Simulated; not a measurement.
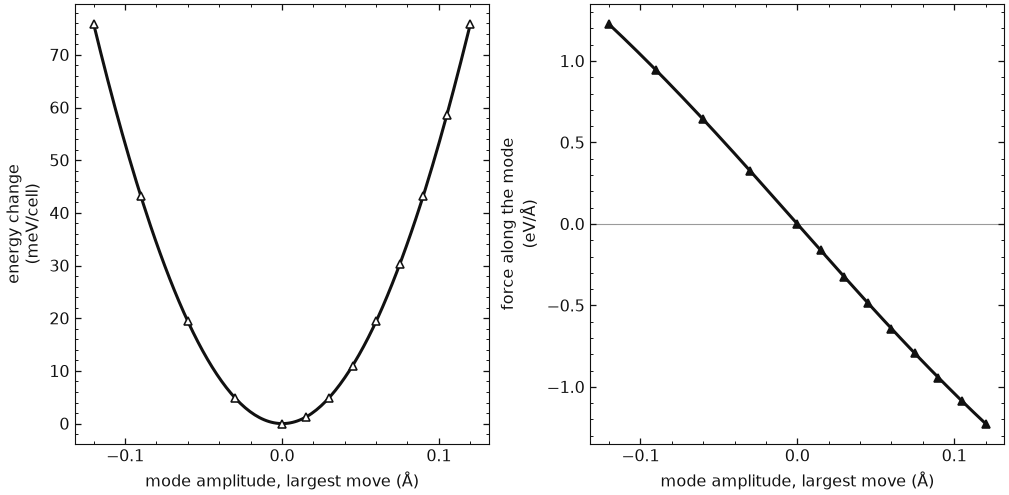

Energy change and force along the mode against mode amplitude for Ta₄C₃, space group Pm-3m (No. 221).

The points at mode amplitude −0.09, −0.03, 0.06 and 0.12 follow from computed ones by symmetry.

The energy rises on both sides of the starting structure, which is therefore a minimum along this path. The energy change is 75.8 meV/cell at mode amplitude −0.120 Å and 75.8 meV/cell at 0.120 Å; the lowest computed point is at mode amplitude 0.000 Å (0.0 meV/cell). The force along the mode falls from 1.23 eV/Å at mode amplitude −0.120 Å to −1.23 eV/Å at 0.120 Å, and changes sign near 0.000 Å. The harmonic force constant k (E = k x²/2 near the start) is 10.9 eV/Å². The phonon wavenumber is 111 cm⁻¹.

Method: a normal mode of the cell frozen into a crystal at growing amplitude, by plane-wave density functional theory with PAW datasets, free energies less that of the undisturbed cell; scalar-relativistic. Level: PBEsol, no spin polarisation.

wave cutoff 420 eV; k mesh 10×10×10; occupations Gaussian; smearing width 0.15 eV; k shift (0, 0, 0) (mesh steps); start relaxed.

Starting cell:
```yaml
crystal:
  lattice:
    - [4.40260, 0.00000, 0.00000]
    - [0.00000, 4.40260, 0.00000]
    - [0.00000, 0.00000, 4.40260]
  atoms:
    - { symbol: Ta, position: [0.00000, 0.50000, 0.50000] }
    - { symbol: Ta, position: [0.50000, 0.00000, 0.50000] }
    - { symbol: Ta, position: [0.50000, 0.50000, 0.00000] }
    - { symbol: Ta, position: [0.00000, 0.00000, 0.00000] }
    - { symbol: C, position: [0.50000, 0.00000, 0.00000] }
    - { symbol: C, position: [0.00000, 0.50000, 0.00000] }
    - { symbol: C, position: [0.00000, 0.00000, 0.50000] }
```

Displacement pattern for amplitude 1 (x, y, z for each atom, in the order of the cell):
```
atom      x     y     z
 Ta1  -1.00  0.00  0.00
 Ta2   0.26  0.00  0.00
 Ta3   0.26  0.00  0.00
 Ta4   0.43  0.00  0.00
  C5   0.19  0.00  0.00
  C6   0.23  0.00  0.00
  C7   0.23  0.00  0.00
```

Timing: 9 of the runs behind this (PBEsol single point; inputs of 7 atoms) took 7 to 16 s of wall time each (median 10 s), on 2 threads of Intel Xeon Platinum 8259CL (Skylake/Cascade Lake) or virtual AMD Turin (Zen 5). Launch command: `dft run input.yaml --threads 2 --pin off --max-ram 5120MiB --backend cpu --events-out ev --progress --plain --runs-dir out`. The hosts were shared, so the times are rough. The program was a development build.
